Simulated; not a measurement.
System: NiW₁₅S₃₂ (cell charge +1, with a compensating background) (cell with a defect).

The calculation's input:

```
crystal:
  lattice:
    - [0.0, 7.3617871071, -7.4744493696]
    - [6.375494652, -3.6808935536, -7.4744493696]
    - [-6.375494652, -3.6808935536, -7.4744493696]
  atoms:
    - { symbol: Ni, position: [0.999317108, 0.249317108, 0.749317108], spin: 1.0 }
    - { symbol: W, position: [0.2520249864, 0.998517489, 0.7474277578] }
    - { symbol: W, position: [0.4990280973, 0.7490280973, 0.7499131172] }
    - { symbol: W, position: [0.9974277578, 0.5020249864, 0.498517489] }
    - { symbol: W, position: [0.748517489, 0.5020249864, 0.7474277578] }
    - { symbol: W, position: [0.2520249864, 0.2474277578, 0.498517489] }
    - { symbol: W, position: [0.5002116502, 0.9988884977, 0.4988884977] }
    - { symbol: W, position: [0.9999131172, 0.7490280973, 0.2490280973] }
    - { symbol: W, position: [0.7488884977, 0.7502116502, 0.4988884977] }
    - { symbol: W, position: [0.2490990273, 0.4990990273, 0.249747192] }
    - { symbol: W, position: [0.4990280973, 0.2499131172, 0.2490280973] }
    - { symbol: W, position: [0.9974277578, 0.998517489, 1.0020249864] }
    - { symbol: W, position: [0.7488884977, 0.9988884977, 0.2502116502] }
    - { symbol: W, position: [0.2490990273, 0.749747192, 0.9990990273] }
    - { symbol: W, position: [0.499747192, 0.4990990273, 0.9990990273] }
    - { symbol: W, position: [0.748517489, 0.2474277578, 1.0020249864] }
    - { symbol: S, position: [0.5955845439, 0.8455845439, 0.3455845439] }
    - { symbol: S, position: [0.8450712997, 0.5972216467, 0.3449017514] }
    - { symbol: S, position: [0.0954768593, 0.3454768593, 0.3475324169] }
    - { symbol: S, position: [0.5949017514, 0.0950712997, 0.0972216467] }
    - { symbol: S, position: [0.3472216467, 0.0950712997, 0.3449017514] }
    - { symbol: S, position: [0.8450712997, 0.8449017514, 0.0972216467] }
    - { symbol: S, position: [0.0961840558, 0.5955704727, 0.0955704727] }
    - { symbol: S, position: [0.5975324169, 0.3454768593, 0.8454768593] }
    - { symbol: S, position: [0.3455704727, 0.3461840558, 0.0955704727] }
    - { symbol: S, position: [0.846191812, 0.096191812, 0.8487728445] }
    - { symbol: S, position: [0.0954768593, 0.8475324169, 0.8454768593] }
    - { symbol: S, position: [0.5949017514, 0.5972216467, 0.5950712997] }
    - { symbol: S, position: [0.3455704727, 0.5955704727, 0.8461840558] }
    - { symbol: S, position: [0.846191812, 0.3487728445, 0.596191812] }
    - { symbol: S, position: [0.0987728445, 0.096191812, 0.596191812] }
    - { symbol: S, position: [0.3472216467, 0.8449017514, 0.5950712997] }
    - { symbol: S, position: [0.7364108297, 0.9864108297, 0.4864108297] }
    - { symbol: S, position: [0.9855933602, 0.7377419771, 0.4854194772] }
    - { symbol: S, position: [0.2351233599, 0.4851233599, 0.4871845907] }
    - { symbol: S, position: [0.7354194772, 0.2355933602, 0.2377419771] }
    - { symbol: S, position: [0.4877419771, 0.2355933602, 0.4854194772] }
    - { symbol: S, position: [0.9855933602, 0.9854194772, 0.2377419771] }
    - { symbol: S, position: [0.2365982324, 0.7359860761, 0.2359860761] }
    - { symbol: S, position: [0.7371845907, 0.4851233599, 0.9851233599] }
    - { symbol: S, position: [0.4859860761, 0.4865982324, 0.2359860761] }
    - { symbol: S, position: [0.9840638885, 0.2340638885, 0.9866477461] }
    - { symbol: S, position: [0.2351233599, 0.9871845907, 0.9851233599] }
    - { symbol: S, position: [0.7354194772, 0.7377419771, 0.7355933602] }
    - { symbol: S, position: [0.4859860761, 0.7359860761, 0.9865982324] }
    - { symbol: S, position: [0.9840638885, 0.4866477461, 0.7340638885] }
    - { symbol: S, position: [0.2366477461, 0.2340638885, 0.7340638885] }
    - { symbol: S, position: [0.4877419771, 0.9854194772, 0.7355933602] }
  host:
    lattice:
      - [1.593873663, 0.9202233884, 7.4744493696]
      - [-1.593873663, 0.9202233884, 7.4744493696]
      - [0.0, -1.8404467768, 7.4744493696]
    atoms:
      - { symbol: W, position: [0.0006774491, 0.0006774491, 0.0006774491] }
      - { symbol: S, position: [0.4040742703, 0.4040742703, 0.4040742703] }
      - { symbol: S, position: [0.2639482806, 0.2639482806, 0.2639482806] }
total_charge: 1
basis:
  ecutwfc: 420
  xc_grid: 2
kpoints:
  mp_grid: { grid: [2, 2, 2], shift: [0.5, 0.5, 0.5] }
hamiltonian:
  xc: pbe
scf:
  occupations: { method: gaussian, width: 0.01 }
output:
  forces: true
  stress: false
  eigenvalues: true
  populations: true
  charged_corrections:
    defect_position: [0.99932255, 0.24932255, 0.74932255]
    epsilon: [[11.5894, 0.0, 0.0], [0.0, 11.5894, 0.0], [0.0, 0.0, 3.2073]]
  write_density: true
  write_potential: true
  elf: true
  volumetric_format: npy
magnetization:
  spin_polarized: true
relax:
  adjacent_minimum: "off"
  f_tol: 0.025
  max_steps: 45
```

Launched as:

```sh
dft run input.yaml --threads 4 --pin off --max-ram 10240MiB --backend cpu --events-out ev --progress --plain --runs-dir out
```

Spin-polarised.

Theory: DFT PBE, scalar-relativistic, plane waves, PAW.

Predict the valence pseudo-density, electron localisation function and spin density between the atoms.

Answer. W–S (2.40 Å): ρ at the midpoint is about 0.65 e/Å³; the ELF peaks at about 0.85 in the valence shell of S, 0.8 Å from its nucleus, and is about 0.50 at the midpoint.
Ni–S (2.42 Å): the density is about 0.44 e/Å³ at the midpoint; the ELF peaks at about 0.85 in the valence shell of S, 0.8 Å from its nucleus, and is about 0.45 at the midpoint.
The spin density sits on Ni: +1.1 μB in one cell of 48 atoms, with smaller moments on other sites: S (up to +0.16 μB): with much of the spin spread outside that site. The cell of the calculation (48 atoms) carries 3.0 μB of net spin moment.

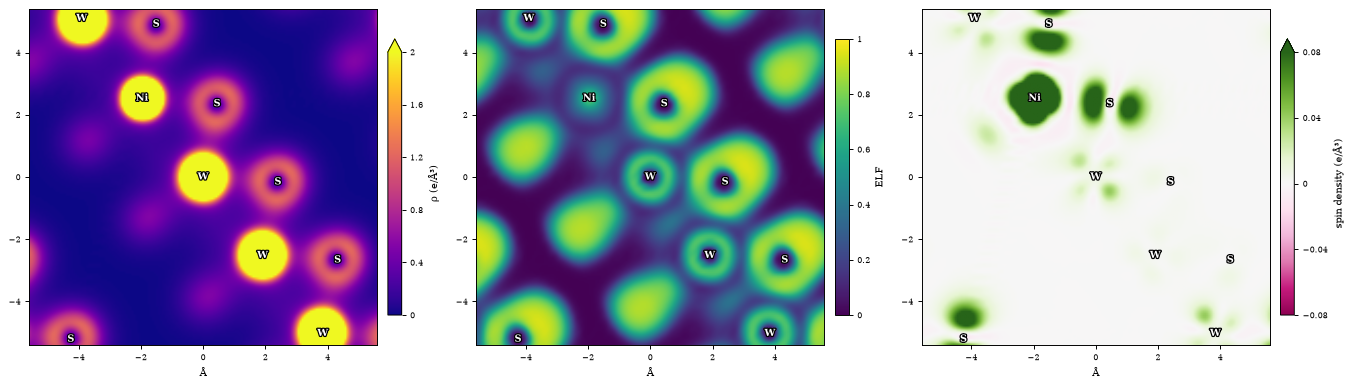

Computed valence pseudo-density, electron localisation function and spin density on the (001) plane of the calculation cell, in this order. 

In a PAW calculation such maps are meaningful between the atoms, not at the nuclei.

The PBE relaxation behind this (48 atoms in its input) needed 96 s on 4 threads of Intel Xeon Platinum 8488C (Sapphire Rapids), with a peak memory of 5 GiB. The machine was shared with other jobs. The program was a development build.
